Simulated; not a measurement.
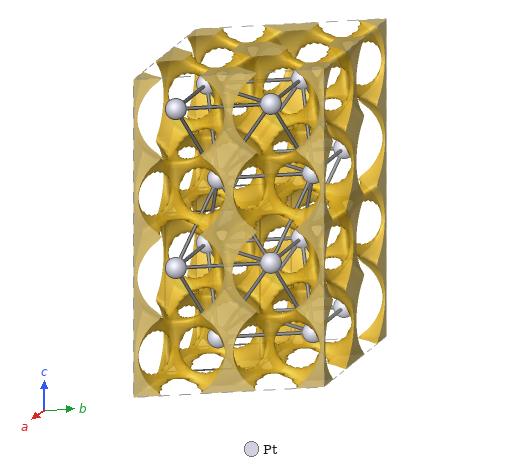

The yellow surface encloses the points that the centre of a probe sphere of radius 0.10 Å can occupy in Pt (P6_3/mmc, No. 194), computed on a grid of about 0.11 Å (2×2×2 cells shown, view slightly off an axis; pale faces close the region where the box cuts it).

Hard-sphere model; touching radii (half the shortest distance): Pt 1.33 Å.

Origin of the cell: coordinates from a relaxation at fixed volume with DFT PBE, scalar-relativistic, plane waves, PAW.

```cif
data_structure
_symmetry_space_group_name_H-M 'P 1'
_symmetry_Int_Tables_number 1
_cell_length_a 2.6574
_cell_length_b 2.6574
_cell_length_c 4.5339
_cell_angle_alpha 90.000
_cell_angle_beta 90.000
_cell_angle_gamma 120.000
_cell_volume 27.73
loop_
_atom_site_label
_atom_site_type_symbol
_atom_site_fract_x
_atom_site_fract_y
_atom_site_fract_z
_atom_site_occupancy
Pt1 Pt 0.66667 0.33333 0.75000 1
Pt2 Pt 0.33333 0.66667 0.25000 1
```

> Do these regions connect?

Where they connect, they form a three-dimensional network.

> What share of the cell can the probe's centre reach?

About 14 % of the volume (4 Å³ of 27.7 Å³).

> Give the largest included and the largest free sphere.

The largest sphere that fits anywhere has a diameter of 1.16 Å; the largest that can travel through the crystal, about 0.4 Å.

> How does the connectivity change as the probe shrinks?

Below a radius of about 0.21 Å the space forms a three-dimensional network. These are grid estimates, good to about 0.05 Å.

Run time: the PBE fixed-volume relaxation behind this (2 atoms in its input) took 26 s on one thread of Arm Neoverse V1. The command was `dft run input.yaml --threads 1 --pin off --max-ram 2560MiB --backend cpu --events-out ev --progress --plain --runs-dir out`. The host was shared with other jobs. The program was a development build.
